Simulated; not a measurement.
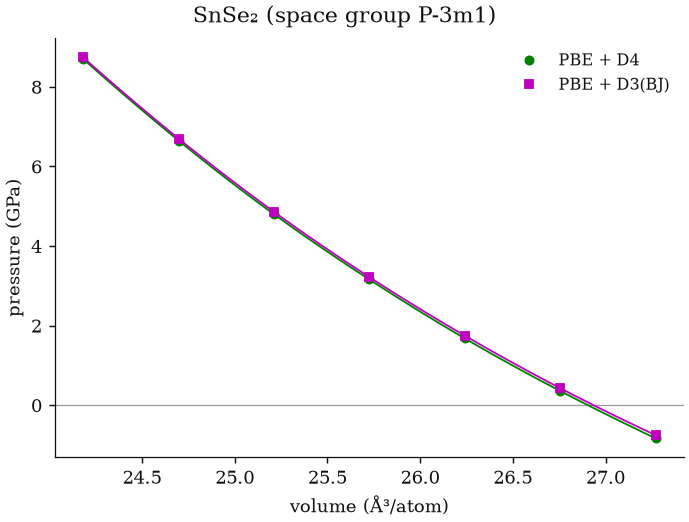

Plotted: pressure against volume, with one curve for each functional, for SnSe₂ (space group P-3m1).

How it was computed, with an electronic-structure code: plane-wave DFT, no spin polarisation; energies at scaled volumes of the given cell, shape and fractions fixed, counted from the fit's minimum, third-order Birch-Murnaghan fit. All runs: no spin polarisation.

- k mesh: 8×8×5
- occupations: Fermi–Dirac
- smearing width: 0.05 eV
- potentials: built-in PAW
- wave cutoff: 420 eV
- density cutoff: 1680 eV

### For PBE + D4: read off the course of the pressure.

It falls from 8.70 GPa at volume 24.18 Å³/atom to −0.83 GPa at 27.27 Å³/atom, and changes sign near 26.91 Å³/atom.

### For PBE + D3(BJ): how does the pressure vary with volume?

It falls from 8.74 GPa at volume 24.18 Å³/atom to −0.75 GPa at 27.27 Å³/atom, and changes sign near 26.94 Å³/atom.

Caveats: the atomic fractions, and in a volume scan the shape, are frozen while scaling, which makes layered, chain and framework solids too stiff.

Cost: 16 timed runs behind this (inputs of 3 atoms) needed 2.2 to 20 s of wall time each (median 2.8 s), on 2 threads of Arm Neoverse V1 or Intel Xeon Platinum 8375C (Ice Lake). The hosts were shared with other jobs. The program was a development build.
